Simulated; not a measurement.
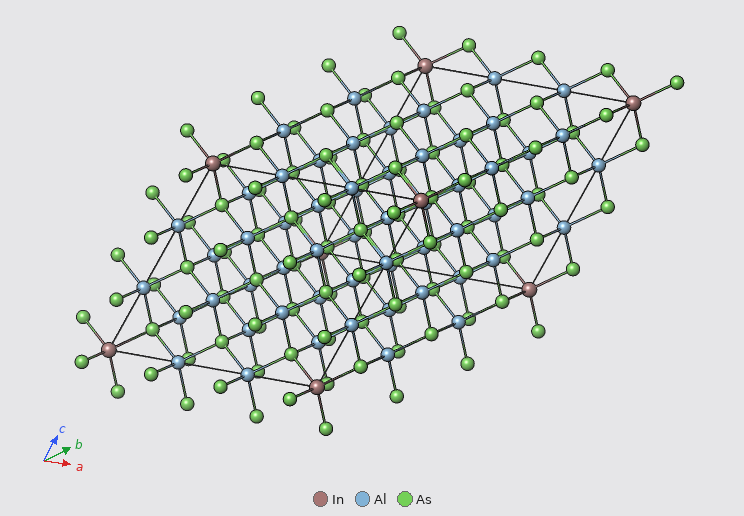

The image is a ball-and-stick drawing of a crystal, viewed from a general direction. The frame is the simulation cell; atoms at its boundary are shown with their periodic copies. Some atoms of the next cells are drawn as well. Cell: a = 12.008 Å, b = 12.008 Å, c = 12.008 Å, α = 60.00°, β = 60.00°, γ = 60.00°.

The solid is Al26InAs27. It is face-centred cubic, space group F-43m (No. 216). Cell content: 26 Al, 1 In, 27 As, that is 1 formula unit. Each In atom has four As in a tetrahedral arrangement at about 2.5 Å around it. Around each Al lie four As in a tetrahedral arrangement at about 2.5 Å. With all contacts inside bonding distance counted, the coordination numbers are As 4. The bonds build a three-dimensional framework.

Provenance: a structure as deposited in the Crystallography Open Database, repeated into a supercell with a point defect put in. Earlier steps of the study, as a rule a relaxation of our own, may have changed the cell and positions, so they can lie some per cent off the listed ones. A calculation with the program used it as input.

At this level of theory the run's own cell isn't at rest (force components up to 1.0 eV/Å), so its distances can differ from those at equilibrium, the more so the softer the solid.

A run of the calculation behind this (54 atoms in its input) took 39 s on 4 threads of Arm Neoverse V2, with a peak memory of 5 GiB. Launch command: `dft run input.yaml --threads 4 --pin off --max-ram 8192MiB --backend cpu --events-out ev --progress --plain --runs-dir out`. The host was shared with other jobs. The program was a development build.
